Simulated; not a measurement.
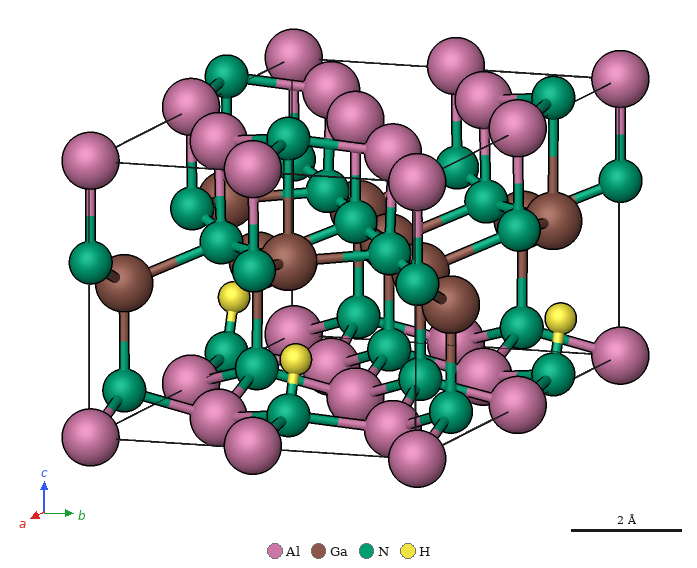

Ball-and-stick representation of a periodic structure, projected slightly off an axis. Lines trace the edges of the conventional unit cell. Cell: a = 10.989 Å, b = 6.344 Å, c = 5.143 Å, α = 90.00°, β = 90.00°, γ = 90.00°.

Describe the arrangement of the atoms.

The stoichiometry is Al₄Ga₄HN₈. The space group is Cm (No. 8); the lattice is base-centred monoclinic. In the cell are 8 Al, 8 Ga, 2 H, 16 N, which makes 2 formula units. Each Al is bonded to four N in a distorted tetrahedral arrangement at about 1.9 to 2.0 Å. Every Ga atom has four N at about 1.9 to 2.3 Å as neighbours. H bonds to one N at about 1.0 Å. Counting contacts within bonding distance, the coordination numbers are N 4 to 5 (mean 4.1). The bonds build a three-dimensional framework.

The cell started as a structure listed in the Materials Project, repeated into a supercell with a point defect put in. The atoms were relaxed in a fixed cell with DFT PBE, scalar-relativistic, plane waves, PAW.

Cost: the PBE relaxation behind this (17 atoms in its input) took 28 s of wall time on 4 threads of Arm Neoverse N1, with a peak memory of 0.45 GiB. The host was shared, so the time is rough. The program was a development build.
